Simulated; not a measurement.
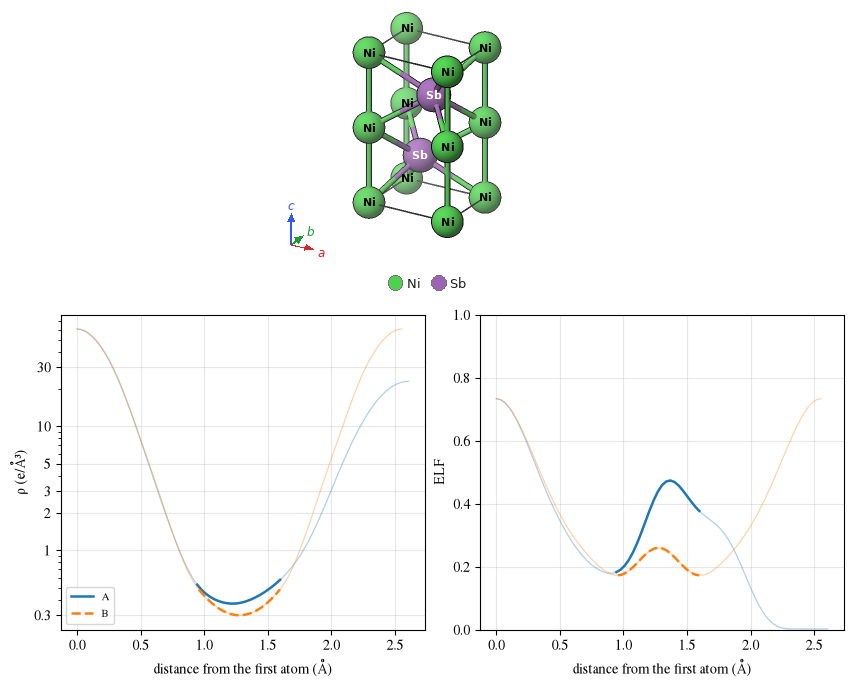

*NiSb. Valence pseudo-density and ELF along straight lines between neighbouring atoms. Thin, pale parts lie inside the atomic spheres. The structure is drawn too.*

Space group P6₃/mmc; changed on purpose from its base cell (volume × 0.97, shape and atoms relaxed); computed pressure about 4 GPa in this cell; computed without spin polarisation.

Computed with DFT PBE, scalar-relativistic, plane waves, PAW.

The density is the valence pseudo-density of a PAW calculation; it isn't the true density close to the nuclei.

**Which curve belongs to which contact (Ni–Ni and Ni–Sb)? The first atom named is at distance zero.**

Curve A: Ni–Sb (2.61 Å): ρ at the midpoint is about 0.38 e/Å³; the ELF is about 0.45 at the midpoint. Curve B: Ni–Ni (2.55 Å): the density is about 0.3 e/Å³ at the midpoint; the ELF is about 0.25 at the midpoint (no localised pair shows between them).

Run time: a run of the PBE fixed-volume relaxation behind this (4 atoms in its input) took 18 s of wall time on one thread of Intel Xeon 6975P-C (Granite Rapids). The host was shared, so the time is rough. The program was a development build.
